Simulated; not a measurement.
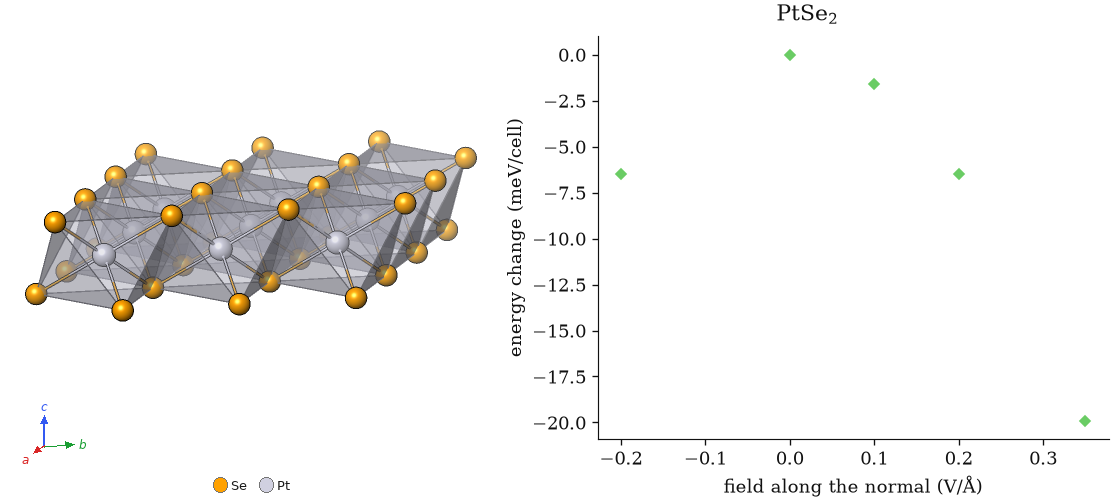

The plot gives the computed energy change against field along the normal for PtSe₂ (a slab or sheet, periodic in two directions). The slab (repeated in the plane, vacuum cut away) is drawn beside the plot.

The given structure:
```yaml
crystal:
  lattice:
    - [3.70687, 0.00000, 0.00000]
    - [-1.85343, 3.21024, 0.00000]
    - [0.00000, 0.00000, 31.12162]
  atoms:
    - { symbol: Se, position: [0.66667, 0.33333, 0.45743] }
    - { symbol: Pt, position: [0.00000, 0.00000, 0.50000] }
    - { symbol: Se, position: [0.33333, 0.66667, 0.54257] }
```

Method: a free-standing sheet in an external electric field along +c, atoms held, the sheet is isolated along c, plane waves with PAW datasets, Γ-centred k mesh. Level: PBE with D3(BJ), no spin polarisation.

- wave cutoff: 420 eV
- k mesh: 12×12×1
- occupations: Gaussian
- smearing width: 0.02 eV
- cell kind: slab
- boundary: isolated

### What polarisability and permanent dipole follow from the curve?

A parabola through the points at small field, E = −pF − αF²/2, gives a polarisability α of 0.33 e·Å²/V per cell and a dipole p of 0.000 e·Å, zero within the fit.

### How does the energy change depend on the field?

Among the computed points it is highest at 0.00 V/Å and falls on both sides, to −6.50 meV/cell at −0.20 V/Å and −19.90 meV/cell at 0.35 V/Å, as the field polarises the system.

Note: xc potential rough in thin density.

Cost: 4 timed runs behind this (PBE+D3(BJ) single point; inputs of 3 atoms) needed 16 to 17 s of wall time each, on 2 threads of Arm Neoverse V2. Launch command: `dft run input.yaml --threads 2 --pin off --max-ram 5120MiB --backend cpu --events-out ev --progress --plain --runs-dir out`. The hosts were shared with other jobs. The program was a development build.
